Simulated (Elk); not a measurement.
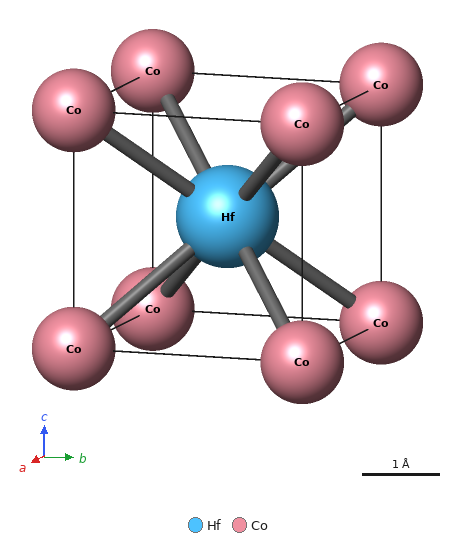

Fig. 1: The structure (ball-and-stick view of the cell of the calculation, seen slightly off an axis). Near neighbours in the crystal (not all of them lie inside the picture): Hf has 8 Co at 2.74 Å; Co has 8 Hf at 2.74 Å.

# HfCo: single-point calculation (part 1 of 2)

The run: single-point calculation of HfCo (2 atoms in the cell). Method and program: DFT, PBE, all-electron APW+lo, Dirac cores, scalar-relativistic bands, spin-polarised (Elk 11.2.3 (patched build)).

The structure derives from an entry of the Crystallography Open Database. It belongs to a series of runs on one base structure; here: magnetic structure factors without spin-orbit coupling, Elk.

## Input (elk.in)
```
tasks
  0
  195
  196

xctype
  20

rgkmax
  7.5

gmaxvr
  14.0

lmaxapw
  9

lmaxo
  7

lmaxi
  2

nrmtscf
  1.5

nempty
  14

epspot
  1e-06

epsengy
  1e-05

maxscl
  160

lradstp
  4

swidth
  0.0018375

hmaxvr
  5.0

reducebf
  0.5

spinpol
  .true.

sppath
  './'

avec
  5.97909345832 0.00000000000 0.00000000000
  0.00000000000 5.97909345832 0.00000000000
  0.00000000000 0.00000000000 5.97909345832

atoms
  2
  'Hf.in'
  1
  0.500000000000 0.500000000000 0.500000000000   0.00000 0.00000 0.00000
  'Co.in'
  1
  0.000000000000 0.000000000000 0.000000000000   0.00000 0.00000 -0.50000

ngridk
  8 8 8
```

## Species file Hf.in
```
 'Hf'                                       : spsymb
 'hafnium'                                  : spname
  -72.0000                                  : spzn
   325367.3659                              : spmass
  0.235702E-06    2.5700    52.7922    700    : rminsp, rmt, rmaxsp, nrmt
  21                                        : nstsp
   1   0   1   2.00000  T                   : nsp, lsp, ksp, occsp, spcore
   2   0   1   2.00000  T
   2   1   1   2.00000  T
   2   1   2   4.00000  T
   3   0   1   2.00000  T
   3   1   1   2.00000  T
   3   1   2   4.00000  T
   3   2   2   4.00000  T
   3   2   3   6.00000  T
   4   0   1   2.00000  T
   4   1   1   2.00000  T
   4   1   2   4.00000  T
   4   2   2   4.00000  T
   4   2   3   6.00000  T
   4   3   3   6.00000  F
   4   3   4   8.00000  F
   5   0   1   2.00000  F
   5   1   1   2.00000  F
   5   1   2   4.00000  F
   5   2   2   2.00000  F
   6   0   1   2.00000  F
   1                                        : apword
    0.1500   0  F                           : apwe0, apwdm, apwve
   0                                        : nlx
   7                                        : nlorb
   0   2                                    : lorbl, lorbord
    0.1500   0  F                           : lorbe0, lorbdm, lorbve
    0.1500   1  F
   1   2                                    : lorbl, lorbord
    0.1500   0  F                           : lorbe0, lorbdm, lorbve
    0.1500   1  F
   2   2                                    : lorbl, lorbord
    0.1500   0  F                           : lorbe0, lorbdm, lorbve
    0.1500   1  F
   3   2                                    : lorbl, lorbord
    0.1500   0  F                           : lorbe0, lorbdm, lorbve
    0.1500   1  F
   3   2                                    : lorbl, lorbord
    0.1500   0  F                           : lorbe0, lorbdm, lorbve
   -0.5852   0  T
   0   2                                    : lorbl, lorbord
    0.1500   0  F                           : lorbe0, lorbdm, lorbve
   -2.4529   0  T
   1   2                                    : lorbl, lorbord
    0.1500   0  F                           : lorbe0, lorbdm, lorbve
   -1.2221   0  T
```

## Species file Co.in
```
 'Co'                                       : spsymb
 'cobalt'                                   : spname
  -27.0000                                  : spzn
   107428.6517                              : spmass
  0.384900E-06    2.2000    45.5133    500    : rminsp, rmt, rmaxsp, nrmt
  10                                        : nstsp
   1   0   1   2.00000  T                   : nsp, lsp, ksp, occsp, spcore
   2   0   1   2.00000  T
   2   1   1   2.00000  T
   2   1   2   4.00000  T
   3   0   1   2.00000  T
   3   1   1   2.00000  F
   3   1   2   4.00000  F
   3   2   2   4.00000  F
   3   2   3   3.00000  F
   4   0   1   2.00000  F
   1                                        : apword
    0.1500   0  F                           : apwe0, apwdm, apwve
   0                                        : nlx
   5                                        : nlorb
   0   2                                    : lorbl, lorbord
    0.1500   0  F                           : lorbe0, lorbdm, lorbve
    0.1500   1  F
   1   2                                    : lorbl, lorbord
    0.1500   0  F                           : lorbe0, lorbdm, lorbve
    0.1500   1  F
   2   2                                    : lorbl, lorbord
    0.1500   0  F                           : lorbe0, lorbdm, lorbve
    0.1500   1  F
   1   2                                    : lorbl, lorbord
    0.1500   0  F                           : lorbe0, lorbdm, lorbve
   -2.3834   0  T
   2   2                                    : lorbl, lorbord
    0.1500   0  F                           : lorbe0, lorbdm, lorbve
   -0.3072   0  T
```

Machine: 2 threads of Arm Neoverse V1, 24 GiB of memory available, shared host.

Run as:
```bash
OMP_NUM_THREADS=2 elk
```

## Standard output
```
┌─────────────────────────────────┐
│ Elk code version 11.2.3 started │
└─────────────────────────────────┘

Info(readinput): the functional depends on the density's gradient
 twice the muffin-tin radial points are taken where nrmtscf is not given

┌──────────────────┐
│ Current task : 0 │
└──────────────────┘

Info(findsymcrys): atomic basis shift (lattice) :
  0.5000000000      0.5000000000      0.5000000000
See GEOMETRY.OUT for new atomic positions

Warning(gndstate): core states of species 2 leak from the muffin-tin :   0.1310734898E-02

┌────────────────────┐
│ Current task : 195 │
└────────────────────┘

Info(sfacrho): density structure factors written to SFACRHO.OUT

 Energy window :   -1100000.000       1100000.000

┌────────────────────┐
│ Current task : 196 │
└────────────────────┘

Info(sfacmag): magnetic structure factors written to SFACMAG_j.OUT
 for magnetic components j =  1
 (this corresponds to the z-component of the magnetisation)

 Energy window :   -1100000.000       1100000.000

┌──────────────────┐
│ Elk code stopped │
└──────────────────┘
```

## INFO.OUT (set-up, first and last loops)
```
┌─────────────────────────┐
│ Elk code version 11.2.3 │
└─────────────────────────┘

All units are atomic (Hartree, Bohr, etc.)

┌─────────────────────────────────────────────────┐
│ Ground-state run starting from atomic densities │
└─────────────────────────────────────────────────┘

Lattice vectors :
   5.979093458       0.000000000       0.000000000
   0.000000000       5.979093458       0.000000000
   0.000000000       0.000000000       5.979093458

Reciprocal lattice vectors :
   1.050859190       0.000000000       0.000000000
   0.000000000       1.050859190       0.000000000
   0.000000000       0.000000000       1.050859190

Unit cell volume      :    213.7499519
Brillouin zone volume :    1.160469096

Muffin-tin inner radius fraction :   0.1000000000E-01

Nuclei treated as point charges

Species : 1 (Hf)
 parameters loaded from : Hf.in
 name : hafnium
 nuclear charge    :   -72.00000000
 electronic charge :    72.00000000
 atomic mass :    325367.3659
 muffin-tin radius :    2.570000000
 number of radial points in muffin-tin :   1049
 inner part over the whole radius :   0.9774325298E-02
 number on inner part of muffin-tin    :    757
 approximate nuclear radius :   0.1000320365E-03
 number of mesh points to nuclear radius :    408
 atomic positions (lattice), magnetic fields (Cartesian) :
  1 :   0.00000000  0.00000000  0.00000000    0.00000000  0.00000000  0.00000000

Species : 2 (Co)
 parameters loaded from : Co.in
 name : cobalt
 nuclear charge    :   -27.00000000
 electronic charge :    27.00000000
 atomic mass :    107428.6517
 muffin-tin radius :    2.200000000
 number of radial points in muffin-tin :    749
 inner part over the whole radius :   0.9951974971E-02
 number on inner part of muffin-tin    :    533
 approximate nuclear radius :   0.7243775530E-04
 number of mesh points to nuclear radius :    265
 atomic positions (lattice), magnetic fields (Cartesian) :
  1 :   0.50000000  0.50000000  0.50000000    0.00000000  0.00000000 -0.50000000

Total number of atoms per unit cell :    2
Total muffin-tin volume :    115.7052470
 ratio of muffin-tin to unit cell volume :   0.5413112189

Spin treatment :
 spin-polarised
 global magnetic field (Cartesian) :    0.000000000       0.000000000       0.000000000
 collinear magnetisation in z-direction

Number of Bravais lattice symmetries :   48
Number of crystal symmetries         :   48
Crystal has inversion symmetry
Real symmetric eigensolver will be used

k-point grid :      8     8     8
k-point offset :    0.000000000       0.000000000       0.000000000
k-point set is reduced with full crystal symmetry group
Total number of k-points :       35

Muffin-tin radius times maximum |G+k| :    7.500000000
 using average radius
Maximum |G+k| for APW functions       :    3.144654088
Maximum (1/2)|G+k|²                   :    4.944424667
Maximum |G| for potential and density :    14.00000000
Constant for pseudocharge density :    9
 order of it for each species :   16  16
 order of it for pair densities of each species (exact exchange by exxq0 0: 17) :   13   9
Radial integration step length :    4

G-vector grid sizes :     27    27    27
Number of G-vectors :     9843

Maximum angular momentum used for
 APW functions            :    9
 outer part of muffin-tin :    7
 inner part of muffin-tin :    2

Total nuclear charge    :   -99.00000000
Total core charge       :    58.00000000
Total valence charge    :    41.00000000
Total excess charge     :    0.000000000
Total electronic charge :    99.00000000

Effective Wigner radius, rₛ :   0.8017901942

Number of empty states         :     28
Total number of valence states :     98
Total number of core states    :     58

Third-order local-orbitals added for an l without core states : T
Total number of local-orbitals :     56

Exchange-correlation functional :     20     0     0
 Perdew-Burke-Ernzerhof, Phys. Rev. Lett. 77, 3865 (1996)
 gradient requirement :    1
 generalised gradient approximation (GGA)

Smearing type :    3
 Fermi-Dirac
Smearing width :   0.1837500000E-02
Effective electronic temperature (K) :    580.2366081

Mixing type :    3
 Broyden mixing, J. Phys. A: Math. Gen. 17, L317 (1984)

Kohn-Sham potential initialised from atomic data

┌──────────────────────────────┐
│ Self-consistent loop started │
└──────────────────────────────┘

┌─────────────────┐
│ Loop number : 1 │
└─────────────────┘

Energies :
 Fermi                       :     0.24177120896191
 sum of occupied eigenvalues :     -10038.279702257
 electron kinetic            :      18302.124728788
 core electron kinetic       :      17629.033581218
 Coulomb                     :     -34423.858067202
 Coulomb potential           :     -27857.492909722
 nuclear-nuclear             :     -1663.7026319627
 electron-nuclear            :     -37701.752674204
 Hartree                     :      4941.5972389648
 Madelung                    :     -20495.111612341
 xc potential                :     -482.84319020831
 xc effective B-field        :    -0.32330991965790E-01
 external B-field            :      0.0000000000000
 exchange                    :     -364.25552460250
 correlation                 :     -5.6104530616383
 electron entropic           :    -0.37270763596795E-03
 total energy                :     -16491.599688786
 (external B-field energy excluded from total)

Charges :
 core                        :    58.00000000
 valence                     :    41.00000000
 interstitial                :    3.174291739
 muffin-tins (core leakage)
  species : 1 (Hf)
   atom 1                    :    69.36817688     (  0.1001729480E-05)
  species : 2 (Co)
   atom 1                    :    26.45753138     (  0.1322435936E-02)
 total in muffin-tins        :    95.82570826
 total calculated charge     :    98.99856701
 total charge                :    99.00000000
 error                       :   0.1432993672E-02
```

Timing: the Elk run behind this (2 atoms in its input) needed 49 s of wall time on 2 threads of Arm Neoverse V1. The machine was shared with other jobs.
